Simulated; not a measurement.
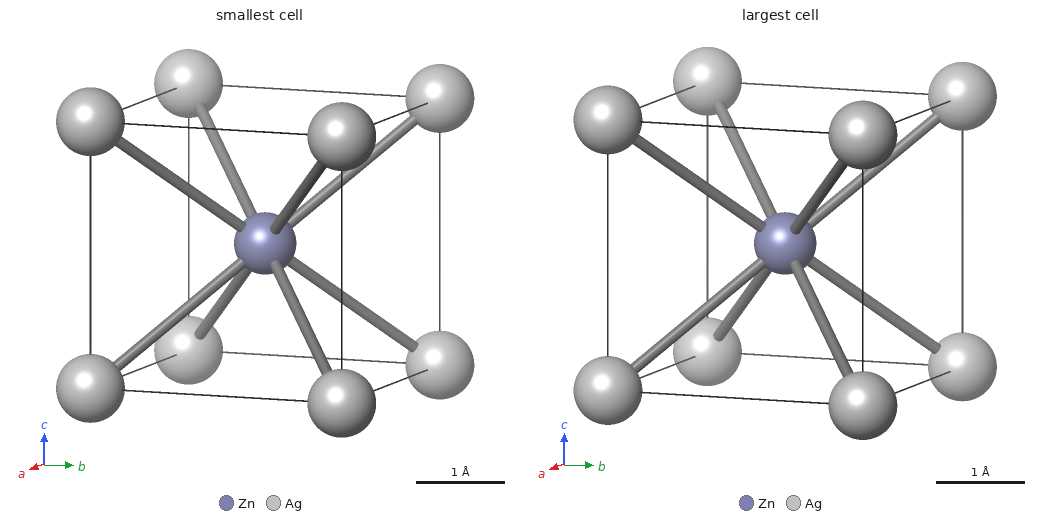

ZnAg, caesium chloride (CsCl, B2) type, space group Pm-3m (No. 221), relaxed (cell and atoms, zero pressure) with four choices of dispersion term on top of PBEsol; the smallest and the largest of the relaxed conventional cells are drawn to one scale (sticks follow a distance rule). The start was a structure as deposited in the Crystallography Open Database.

Alike in all runs: unnamed code; functional PBEsol; potentials built-in PAW; cutoff 420 eV; k mesh 8 × 8 × 8 on the run's cell of 2 atoms; occupations fermi-dirac, width 0.05 eV; no spin polarisation; no spin-orbit coupling. All runs are metallic.

```tsv
level	volume (Å³/atom)	a (Å)
D4	14.84	3.096
D3(BJ)	14.54	3.075
none	?	?
D3(BJ)-ATM	14.71	3.087
```

> Fill in the row of none.

Volume 15.18 Å³/atom; a 3.120 Å. That is the largest volume of all.

> Order the levels by the relaxed volume, smallest first.

D3(BJ) (14.54 Å³/atom), D3(BJ)-ATM (14.71 Å³/atom), D4 (14.84 Å³/atom), none (15.18 Å³/atom). Rows within a few tenths of a per cent can't be told apart.

Caveat: the plane-wave basis is chosen anew once the cell has moved, so the energies of steps on either side of that aren't comparable; pairwise dispersion terms can overbind metals strongly.

Run times: 4 timed runs behind this (inputs of 2 atoms) needed 4.1 to 4.8 s of wall time each, on 2 threads of Arm Neoverse V2. Among them: PBEsol cell relaxation, 4.1 s; PBEsol+D3(BJ) cell relaxation, 4.2 s; PBEsol+D4 cell relaxation, 4.8 s. The times give a sense of scale, and aren't a controlled comparison. The hosts were shared with other jobs. The program was a development build.
